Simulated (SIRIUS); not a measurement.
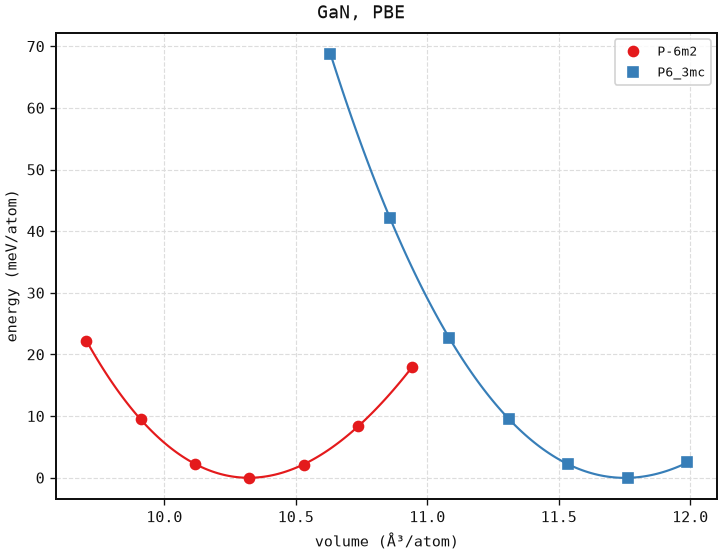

Plotted: energy against volume, with one curve for each structure, for GaN. Each energy curve has its own zero, so the curves don't rank the structures.

Computed with SIRIUS 7.12.0: all-electron LAPW DFT, no spin polarisation; energies at scaled volumes of the given cell, shape and fractions fixed, counted from the fit's minimum, third-order Birch-Murnaghan fit. Level: PBE.

```tsv
setting	value
occupations	Fermi–Dirac
smearing width	0.05 eV
potentials	all electron FP LAPW
```

Settings that differ: P-6m2: k mesh 10×10×10; P6_3mc: k mesh 10×10×5.

### Order the curves by fitted equilibrium volume, smallest first.

P-6m2 10.321, P6_3mc 11.752 Å³/atom.

Note: the atomic fractions, and in a volume scan the shape, are frozen while scaling, which makes layered, chain and framework solids too stiff.

Timing: of two timed runs behind this (PBE equation of state; inputs of 2 to 4 atoms), the shorter needed 17 min of wall time and the longer 28 min, on 1 to 2 threads of Arm Neoverse V2. The hosts were shared, so the times are rough.
